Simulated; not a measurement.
# Ti₃O₄: what the fields show

The calculation's input:

```
crystal:
  lattice:
    - [2.912816229, -4.0303540212, 0.0]
    - [2.912816229, 4.0303540212, 0.0]
    - [0.0, 0.0, 2.9690273776]
  atoms:
    - { symbol: Ti, position: [0.0, 0.0, 0.5] }
    - { symbol: Ti, position: [0.5, 0.0, 0.0] }
    - { symbol: Ti, position: [0.0, 0.5, 0.0] }
    - { symbol: O, position: [0.7627833111, 0.7627833111, 0.0] }
    - { symbol: O, position: [0.2588765549, 0.7411234451, 0.5] }
    - { symbol: O, position: [0.2372166889, 0.2372166889, 0.0] }
    - { symbol: O, position: [0.7411234451, 0.2588765549, 0.5] }
basis:
  ecutwfc: 420
kpoints:
  mp_grid: { grid: [8, 8, 12] }
hamiltonian:
  xc: pbesol
scf:
  occupations: { method: gaussian, width: 0.15 }
output:
  forces: true
  stress: true
  eigenvalues: true
  write_density: true
  write_potential: true
  elf: true
  volumetric_format: npy
```

Run with:

```sh
dft run input.yaml --threads 2 --pin off --max-ram 5120MiB --backend cpu --events-out ev --progress --plain --runs-dir out
```

Below, planes, directions and counts refer to the conventional cell (a = 5.83 Å, b = 8.06 Å, c = 2.97 Å, α = 90.00°, β = 90.00°, γ = 90.00°).

Space group Cmmm; a cell that goes back to a database of computed crystals (as listed there, or changed since), not necessarily the ambient phase; computed without spin polarisation.

Level of theory: DFT PBEsol, scalar-relativistic, plane waves, PAW.

Core electrons are frozen (PAW), and the valence fields are smoothed inside the atomic spheres.

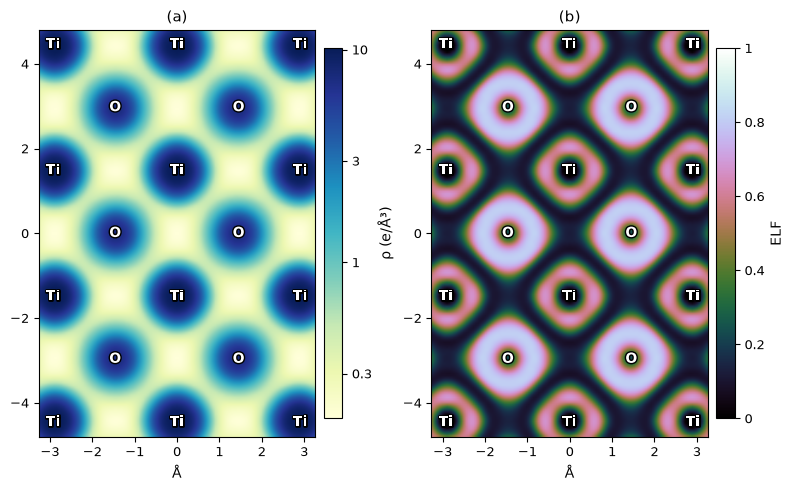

Figure 1. (a) valence electron density; (b) ELF on the (010) plane of the conventional cell.

Describe what can be read from this map.

The plane passes through Ti and O nuclei.
Ti–Ti (2.91 Å): ρ is about 0.19 e/Å³ halfway; the ELF is about 0.15 at the midpoint (no localised pair shows between them).
Ti–O (2.08 Å): the density is about 0.48 e/Å³ at the midpoint; the ELF peaks at about 0.80 in the valence shell of O, 0.6 Å from its nucleus, and is about 0.15 at the midpoint: no localised pair shows between them.
Ti–Ti (2.97 Å): ρ at the midpoint is about 0.18 e/Å³; the ELF is about 0.10 at the midpoint; no shared electron pair shows on this line.
Between the atoms the lowest density in this plane is 0.18 e/Å³.
The features right at Ti lie inside the PAW spheres, where the map follows smoothed inner orbitals and isn't to be read closely.

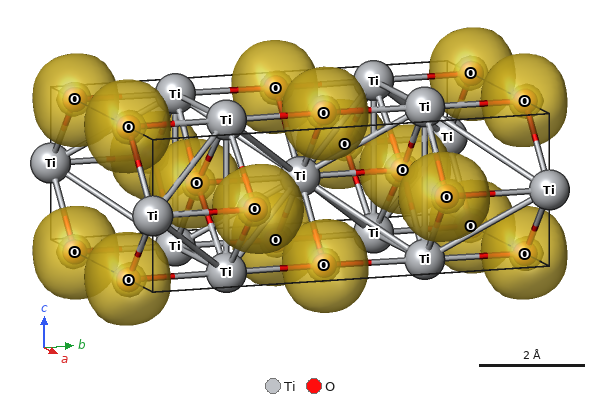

Figure 2. Isosurface of the electron localisation function at 0.65 (yellow), seen slightly off an axis. Core shells and regions of very low density are left out. Sticks mark near contacts.

Describe the localisation domains.

At this value the surface marks out eight regions wrapped around O (the valence shell of each), counted in one cell of 14 atoms. Any copies at cell faces, edges or corners count once. Profiles from the grid: Ti–O (2.02 Å): the ELF peaks at about 0.85 in the valence shell of O, 0.6 Å from its nucleus, and is about 0.15 at the midpoint: no localised pair shows between them. Ti–Ti (2.90 Å): the ELF is about 0.15 at the midpoint: no localised pair shows between them.

Does the calculation give a band gap?

It has no gap at the Fermi level in this calculation; for some compounds with open d or f shells that is a failure of the functional, or of the magnetic order tried, and not a property.

Run time: the PBEsol single point behind this (7 atoms in its input) needed 7.7 s of wall time on 2 threads of Intel Xeon 6975P-C (Granite Rapids), with a peak memory of 0.57 GiB. The host was shared with other jobs. The program was a development build.
